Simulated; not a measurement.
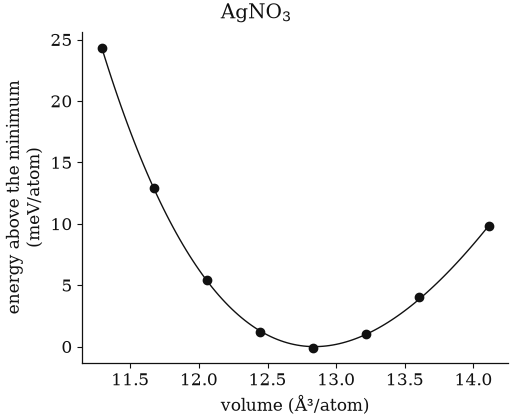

The figure shows the energy above the minimum against volume for AgNO₃, space group R3m (No. 160).

The given structure:
```
CELL_PARAMETERS angstrom
2.57709 1.48788 2.78853
-2.57709 1.48788 2.78853
0.00000 -2.97577 2.78853
ATOMIC_POSITIONS crystal
Ag 0.00788 0.00788 0.00788
N 0.42448 0.42448 0.42448
O 0.56366 0.13891 0.56366
O 0.56366 0.56366 0.13891
O 0.13891 0.56366 0.56366
```

Computed with an electronic-structure code: third-order Birch-Murnaghan fit to density functional energies at scaled volumes of the given relaxed cell, shape and atoms relaxed at each volume (as far as symmetry leaves them free); energies count from the fitted minimum; plane waves with PAW datasets, Γ-centred k mesh. Level: PBE with D3(BJ), no spin polarisation.

| setting | value |
| --- | --- |
| wave cutoff | 420 eV |
| k mesh | 6×6×6 |
| occupations | Gaussian |
| smearing width | 0.02 eV |

From this curve and the settings, what does the calculation give for the pressure and gap on the k mesh at the same points?

The pressure falls from 5.71 GPa at volume 11.291 Å³/atom to −2.05 GPa at 14.114 Å³/atom, and changes sign near 12.84 Å³/atom. The gap on the k mesh stays open and runs from 1.423 eV at volume 11.291 Å³/atom to 1.885 eV at 14.114 Å³/atom.

```csv
volume (Å³/atom),pressure (GPa),gap on the k mesh (eV)
11.291,5.71,1.423
11.676,3.92,1.507
12.061,2.40,1.581
12.446,1.10,1.648
12.831,0.01,1.708
13.216,-0.90,1.763
13.601,-1.62,1.812
14.114,-2.05,1.885
```

Wall time of the runs with 5 atoms in the input, where recorded: PBE+D3(BJ) fixed-volume relaxation (7 runs), 8.1 to 17 s each; PBE+D3(BJ) cell relaxation, 15 s. They ran on one thread of AMD EPYC 9R45 (Zen 5). Launch command: `dft run input.yaml --threads 1 --pin off --max-ram 2560MiB --backend cpu --events-out ev --progress --plain --runs-dir out`. This isn't a like-for-like benchmark. The hosts were shared, and the program was a development build.
